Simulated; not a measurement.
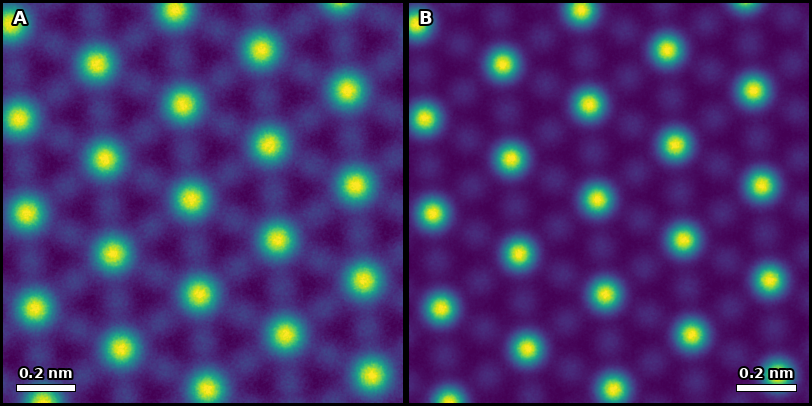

Two simulated images of the same area of K$_{2}$NaCrF$_{6}$ (Fm-3m, No. 225) along [111], with a probe of 0.90 Å. One is incoherent Z contrast (Z^1.8 per atom), the other the projected potential of neutral atoms blurred by the probe (iDPC-like, thin sample). Brightness is counted from the darkest point of the image. Shot noise was added. Model: the geometry relaxed in a fixed cell with DFT PBE+U, scalar-relativistic, plane waves, PAW.

> Which panel is which, and how can one tell?

B is the Z-contrast image and A the potential image. The columns of 2 F per repeat reach about 11 % of the brightest peak (1 Cr + 2 K + 1 Na) in B but about 18 % in A, mainly since the potential grows much more slowly with atomic number.

The PBE+U relaxation behind this (10 atoms in its input) took 69 s (wall time) on 2 threads (processor not recorded). The program was a development build.
